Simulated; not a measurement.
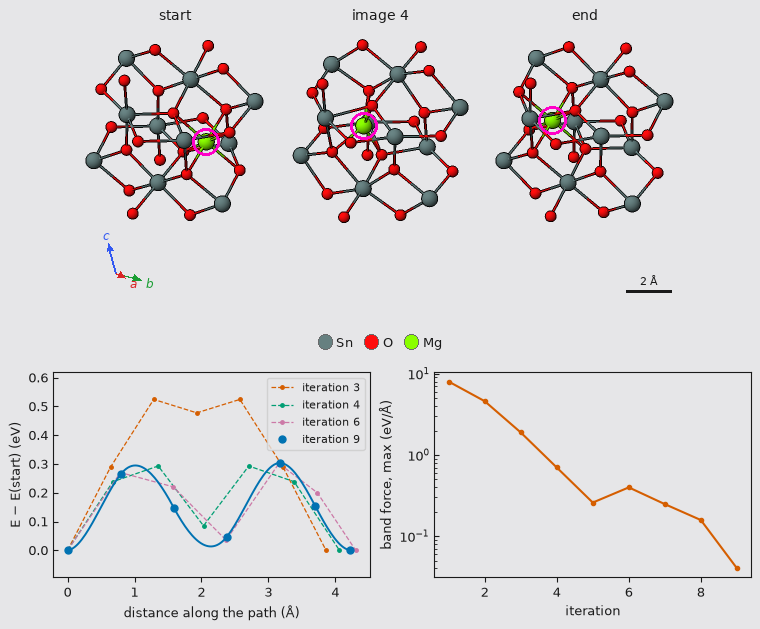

A search for the minimum-energy path of a defect cell of composition MgSn₄O₈ (cell charge +2) (13 atoms in the cell) by the nudged elastic band. Images are numbered from 0 (start) to 6 (end). The plot follows the band through its iterations. Style: ball-and-stick. Shown: the atoms within 4.6 Å of the middle of the path, from a free direction. The moving atom is ringed, with any periodic copies. Bonds to atoms that aren't drawn are left out.

Computed with DFT PBE, scalar-relativistic, plane waves, PAW.

Input file:
```yaml
crystal:
  lattice:
    - [-4.8265176762, 0.0, 3.2381666376]
    - [4.8265176762, 0.0, 3.2381666376]
    - [0.0, 4.8283676354, -3.2381666376]
  atoms:
    - { symbol: Sn, position: [0.2270043826, 0.7988116698, 0.5250351989] }
    - { symbol: Sn, position: [0.7738089538, 0.2019671183, 0.4749310248] }
    - { symbol: Sn, position: [-0.0013024753, -0.0004816243, -0.001795266] }
    - { symbol: Sn, position: [0.5013024753, 0.5004816243, 0.001795266] }
    - { symbol: O, position: [0.0578818324, 0.3370724779, 0.3329181089] }
    - { symbol: O, position: [0.4982001732, 0.7759857683, 0.3357041407] }
    - { symbol: O, position: [0.9337666959, 0.7685382807, 0.2003978896] }
    - { symbol: O, position: [0.451268039, 0.2149101786, 0.167634079] }
    - { symbol: O, position: [0.5473113669, 0.7836665973, 0.8324396052] }
    - { symbol: O, position: [0.0681391361, 0.2334063288, 0.7996378311] }
    - { symbol: O, position: [0.9403663209, 0.6625098945, 0.6643956145] }
    - { symbol: O, position: [0.5041470632, 0.2248982569, 0.6670946781] }
    - { symbol: Mg, position: [0.4977225746, 0.4976883255, 0.5000492689] }
total_charge: 2
basis:
  ecutwfc: 420
  xc_grid: 2
kpoints:
  mp_grid: { grid: [3, 3, 3], shift: [0.0, 0.0, 0.0] }
hamiltonian:
  xc: pbe
scf:
  occupations: { method: gaussian, width: 0.02 }
output:
  forces: true
neb:
  images: 5
  f_tol: 0.05
  max_iterations: 70
  order_check: false
  final_atoms:
    - { symbol: Sn, position: [0.2729956174, 0.7011883302, 0.4749648011] }
    - { symbol: Sn, position: [0.7261910462, 0.2980328817, 0.5250689752] }
    - { symbol: Sn, position: [-0.0013024753, -0.0004816243, -0.001795266] }
    - { symbol: Sn, position: [0.5013024753, 0.5004816243, 0.001795266] }
    - { symbol: O, position: [-0.0041470632, 0.2751017431, 0.3329053219] }
    - { symbol: O, position: [0.5596336791, 0.8374901055, 0.3356043855] }
    - { symbol: O, position: [0.9526886331, 0.7163334027, 0.1675603948] }
    - { symbol: O, position: [0.4318608639, 0.2665936712, 0.2003621689] }
    - { symbol: O, position: [0.5662333041, 0.7314617193, 0.7996021104] }
    - { symbol: O, position: [0.048731961, 0.2850898214, 0.832365921] }
    - { symbol: O, position: [1.0017998268, 0.7240142317, 0.6642958593] }
    - { symbol: O, position: [0.4421181676, 0.1629275221, 0.6670818911] }
    - { symbol: Mg, position: [0.0022774254, 0.0023116745, 0.4999507311] }
```

Command:
```bash
dft run input.yaml --threads 4 --pin off --max-ram 10240MiB --backend cpu --events-out ev --progress --plain --runs-dir out
```

How did the profile develop, and is the result final?

Answer. The run is converged, with reservations. The band converged in 9 iterations. The largest component of the band force went from 8 to 0.04 eV/Å. The climbing image converged on the top of the path. Its curvatures weren't checked. The first iteration put the highest image at 5.14 eV. The two ends have the same energy, and the highest point, image 4, lies 0.30 eV above the start. The profile has 2 maxima (images 1, 4) with a dip at image 3 (+0.05 eV), so the process runs in steps.

Limits of the set-up: the periodic images lie only 5.8 Å apart, so the values are limited by the cell's size; the cell is charged, on a uniform background, and energies carry no finite-size correction.

Timing: a run of the PBE path search behind this (13 atoms in its input) needed 5.5 min of wall time on 4 threads of Arm Neoverse V1, with a peak memory of 1.1 GiB. The host was shared, and the program was a development build.
